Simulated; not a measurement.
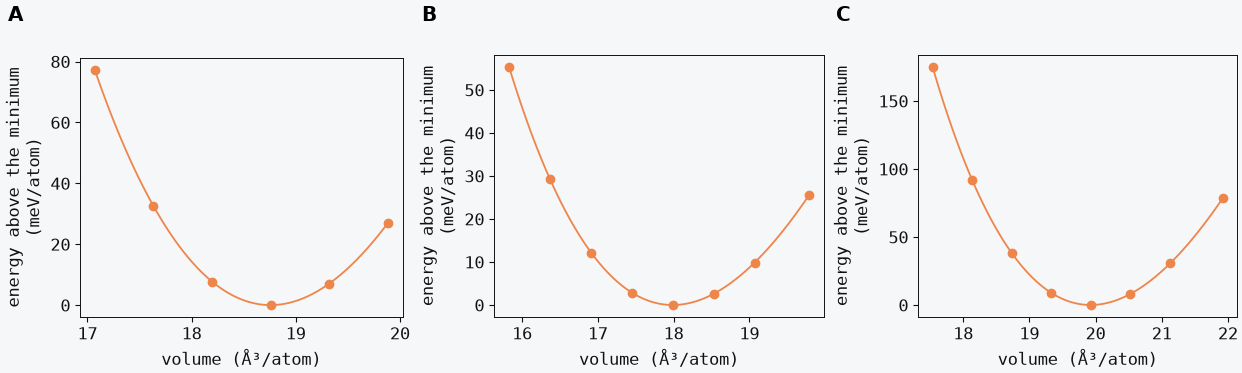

Each panel shows the energy above the minimum against volume for one of these solids: Hf₂Si, I4/mcm (No. 140); LiScS₂, R-3m (No. 166); SnIr, P6_3/mmc (No. 194).

Calculation: third-order Birch-Murnaghan fit to density functional energies at scaled volumes of the given relaxed cell, shape and atoms relaxed at each volume (as far as symmetry leaves them free); energies count from the fitted minimum; plane waves with PAW datasets, Γ-centred k mesh. Level: PBE, no spin polarisation.

Question: Match the panels to the solids.

Answer: A is Hf₂Si (energy above the minimum from 0.0 meV/atom to 77.2 meV/atom, V0 18.76 Å³/atom, B0 140 GPa); B is LiScS₂ (energy above the minimum from 0.0 meV/atom to 55.3 meV/atom, V0 17.99 Å³/atom, B0 54.1 GPa); C is SnIr (energy above the minimum from 0.0 meV/atom to 174.9 meV/atom, V0 19.92 Å³/atom, B0 152 GPa).

For LiScS₂, limits of the calculation: odd k mesh can miss points on the zone edge.

Time and hardware: 22 of the runs behind this (inputs of 4 to 6 atoms) took 14 s to 3.6 min of wall time each (median 27 s), on 1 to 2 threads of Arm Neoverse V2 or Intel Xeon 6975P-C (Granite Rapids), where recorded. Some hosts were shared, so the times are rough. The program was a development build.
